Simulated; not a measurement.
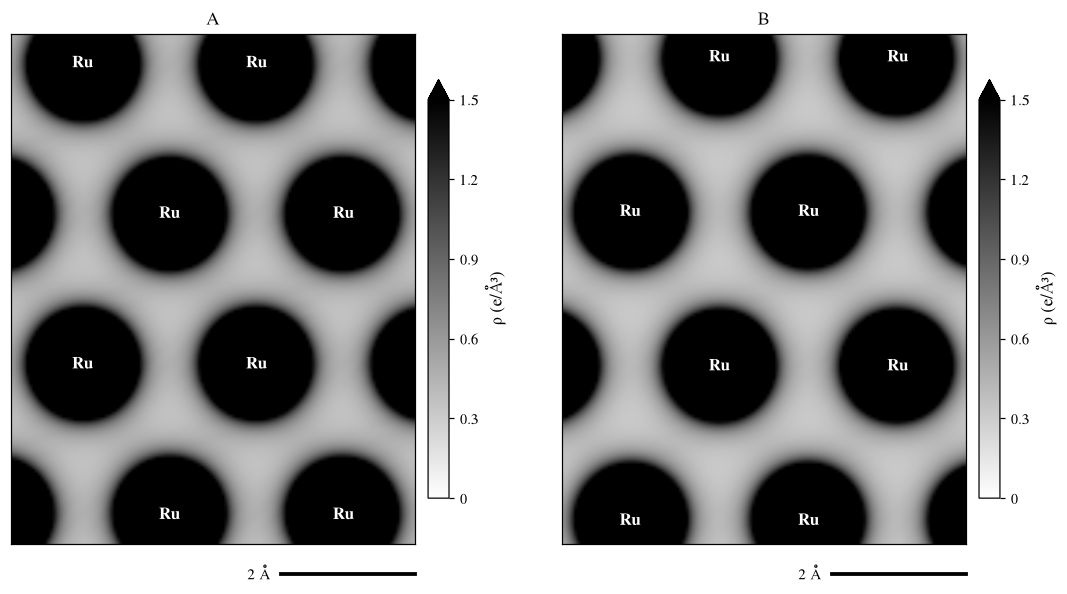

Ru. The valence charge density (pseudo) of two cells that differ in size, on the (001) plane of each (indices in the axes of the calculation cell), at one length scale and on one colour scale: B has 13.3 Å³ an atom and A 12.3.

Level of theory: DFT PBE, scalar-relativistic, plane waves, PAW.

**What does the compression do to the bonding and the properties?**

From the larger cell to the smaller, Ru–Ru goes from 2.66 to 2.59 Å, and the density at its midpoint from 0.41 to 0.47 e/Å³; the pressure goes from 13 to 47 GPa.

Of two timed runs behind this (PBE single point), the shorter took 1.6 s of wall time and the longer 2.9 s, on one thread of Intel Xeon 6975P-C (Granite Rapids). The hosts were shared with other jobs. The program was a development build.
